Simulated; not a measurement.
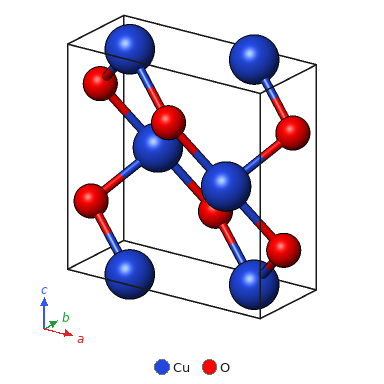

System: CuO, space group C2/c (No. 15). The picture shows the conventional cell.

Structure:
```
CELL_PARAMETERS angstrom
2.34185 -1.71130 0.00000
2.34185 1.71130 0.00000
-0.85003 0.00000 5.05787
ATOMIC_POSITIONS crystal
Cu 0.50000 0.00000 0.50000
Cu 0.00000 0.50000 0.00000
O 0.41840 0.58160 0.75000
O 0.58160 0.41840 0.25000
```

Computed with an electronic-structure code: plane-wave DFT, no spin polarisation; energies at scaled volumes of the given cell, shape and fractions fixed, counted from the fit's minimum, third-order Birch-Murnaghan fit. Level: PBE.

```
       setting        value
        k mesh      10×10×5
   occupations  Fermi–Dirac
smearing width      0.05 eV
    potentials      SPMS NC
   wave cutoff      1034 eV
density cutoff      4136 eV
```

What does the calculation give for the energy and pressure against volume? The volume takes the values 9.53, 9.73, 9.93, 10.13, 10.34, 10.54, 10.74 Å³/atom.

A third-order Birch–Murnaghan fit gives V0 = 10.49 Å³/atom, B0 = 163 GPa and B′ = 4.7. The energy is 54.15 meV/atom at volume 9.53 Å³/atom and 2.94 meV/atom at 10.74 Å³/atom; the lowest computed point is at volume 10.54 Å³/atom (0.12 meV/atom). The pressure falls from 19.71 GPa at volume 9.53 Å³/atom to −3.66 GPa at 10.74 Å³/atom, and changes sign near 10.49 Å³/atom.

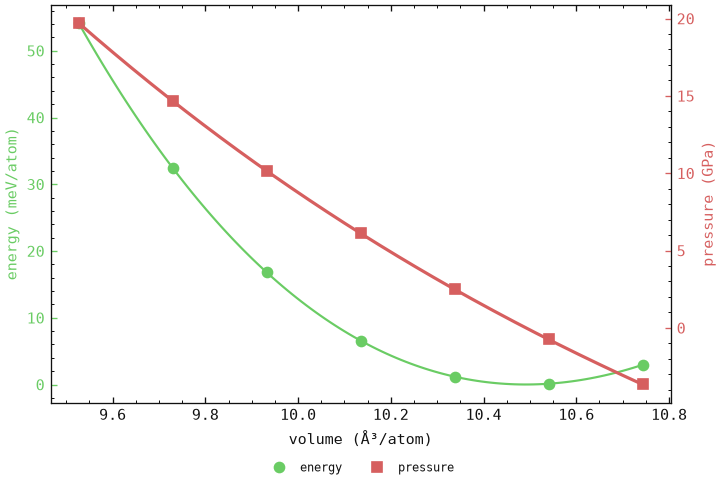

Note: the atomic fractions, and in a volume scan the shape, are frozen while scaling, which makes layered, chain and framework solids too stiff.

The PBE equation of state behind this (4 atoms in its input) needed 4.6 min on 2 threads of Intel Xeon at 2.5 GHz (Skylake/Cascade Lake). The host was shared, and the program was a development build.
